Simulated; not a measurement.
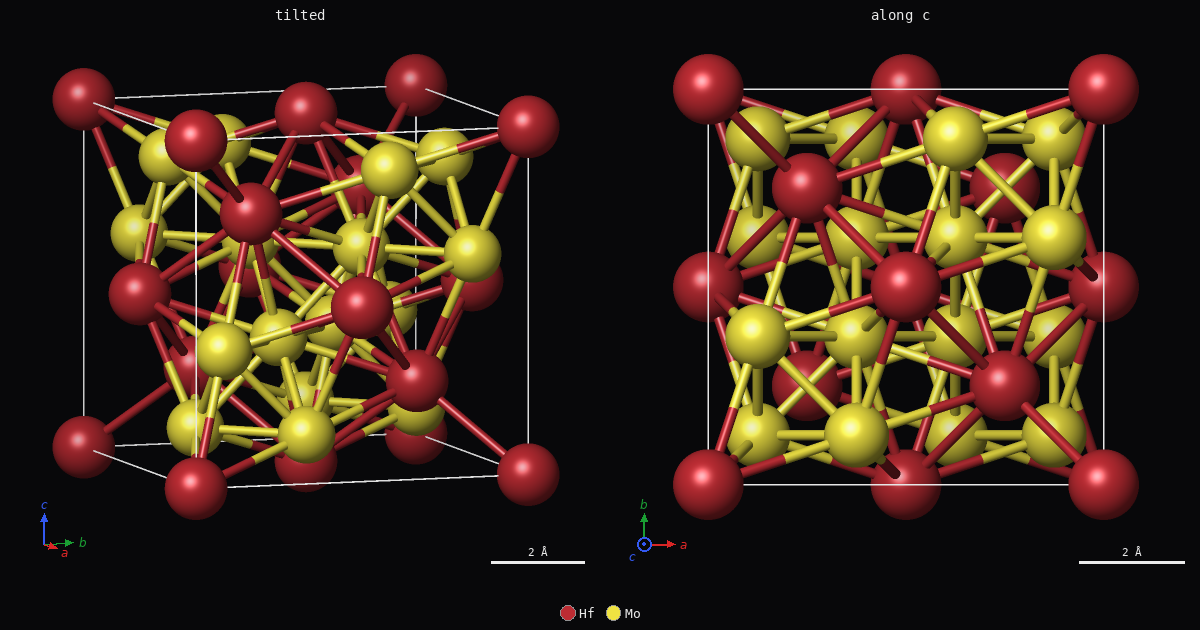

The image is a ball-and-stick drawing of a crystal, viewed slightly off an axis and along the c axis. One conventional unit cell is outlined, and atoms on its boundary appear in each equivalent place. Cell: a = 7.55 Å, b = 7.55 Å, c = 7.55 Å, α = 90.00°, β = 90.00°, γ = 90.00°.

Its origin is a structure as deposited in the Crystallography Open Database. Earlier steps of the study, as a rule a relaxation of our own, may have changed the cell and positions, so they can lie some per cent off the listed ones. It was run through an electronic-structure code as a DFT input.

Q: Describe the arrangement of the atoms.

A: Formula: HfMo2. The space group is Fd-3m (No. 227); the lattice is face-centred cubic. The prototype is cubic Laves phase (C15, MgCu₂ type). The cell has 24 atoms, namely 8 Hf, 16 Mo. Hf is surrounded by twelve Mo and four Hf (about 3.1 Å to Mo, 3.3 Å to Hf). The Mo atoms are each bonded to six Hf and six Mo (about 3.1 Å to Hf, 2.7 Å to Mo). The bonds build a three-dimensional framework.

Theory: DFT r2SCAN, scalar-relativistic, plane waves, PAW. Numerical settings: an energy cutoff of 500 eV, k-points about 0.18 Å⁻¹ apart, Gaussian smearing of 0.1 eV, no spin polarisation.

Q: What is the electronic character?

A: No gap: in this calculation bands cross the Fermi level.

Q: How are the electrons shared out in a Bader analysis?

A: Hf +1.41 e; Mo -0.70 e.

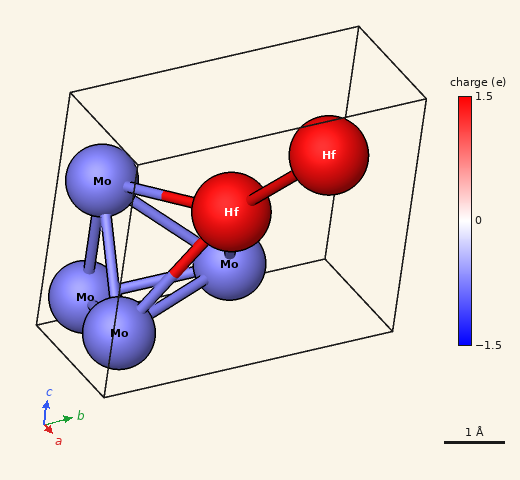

The atoms coloured by those charges. The run's cell of 6 atoms is drawn, so axes and origin can differ from the first picture.

Q: Are forces and stress small enough to call this relaxed?

A: Yes. All forces vanish to within 0.01 eV/Å. The pressure is 0.0 GPa, close to zero.

A run of the r2SCAN single point behind this (6 atoms in its input) took 2.2 min on one thread of Arm Neoverse V1, with a peak memory of 0.87 GiB. Launch command: `dft run input.yaml --threads 1 --pin off --max-ram 2560MiB --backend cpu --events-out ev --progress --plain --runs-dir out`. The host was shared, so the time is rough. The program was a development build.
